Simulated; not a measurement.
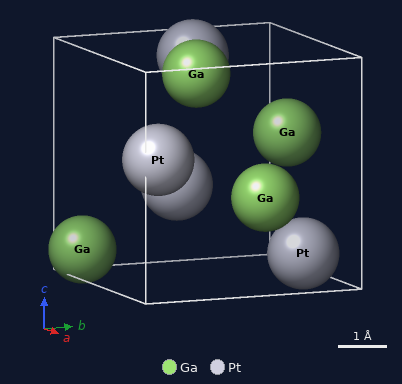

View slightly off an axis, drawn as a spheres-only model. Thin lines show the conventional unit cell, with boundary atoms drawn in all their periodic places.

### What is the chemical formula?

GaPt. The cell holds 4 Ga, 4 Pt, counting shared atoms by their share.

### Give the crystal system and centring.

Primitive cubic.

### Give the space group.

P2_13 (No. 198), with Ga on 4a and Pt on 4a.

The cell started as a structure listed in the Materials Project. Earlier steps of the study may have refined or changed the cell and positions. It was run through an electronic-structure code as a DFT input.

At this level of theory the cell isn't at rest (compressed, at 5 GPa), so its distances can differ from those at equilibrium, the more so the softer the solid.

The PBE single point behind this (8 atoms in its input) took 40 s of wall time on one thread (processor not recorded). The program was a development build.
